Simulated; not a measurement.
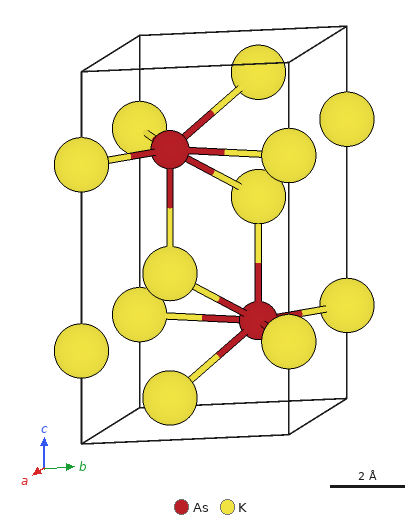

An orthographic ball-and-stick view of the structure, slightly off an axis. The conventional unit cell is drawn as a box.

The box has a = 5.78 Å, b = 5.78 Å, c = 10.22 Å, α = 90.00°, β = 90.00°, γ = 120.00°.

Connected in the drawing: As–K up to 4.19 Å (cut-off distances).

Q: Formula?

A: K₃As. The cell holds 6 K, 2 As, counting shared atoms by their share.

Q: What is the Hermann-Mauguin symbol of the space group?

A: P6_3/mmc (No. 194), with As on 2c, K on 2b and K on 4f.

Q: In how many dimensions do the bonds extend?

A: The bonds build a three-dimensional framework.

It goes back to a structure as deposited in the Crystallography Open Database. Earlier steps of the study, as a rule a relaxation of our own, may have changed the cell and positions, so they can lie some per cent off the listed ones. It went into a calculation with the program.

Time and hardware: the run behind this (8 atoms in its input) took 9.4 s of wall time on 2 threads of Intel Xeon at 2.5 GHz (Skylake/Cascade Lake), with a peak memory of 0.6 GiB. The host was shared, so the time is rough. The program was a development build.
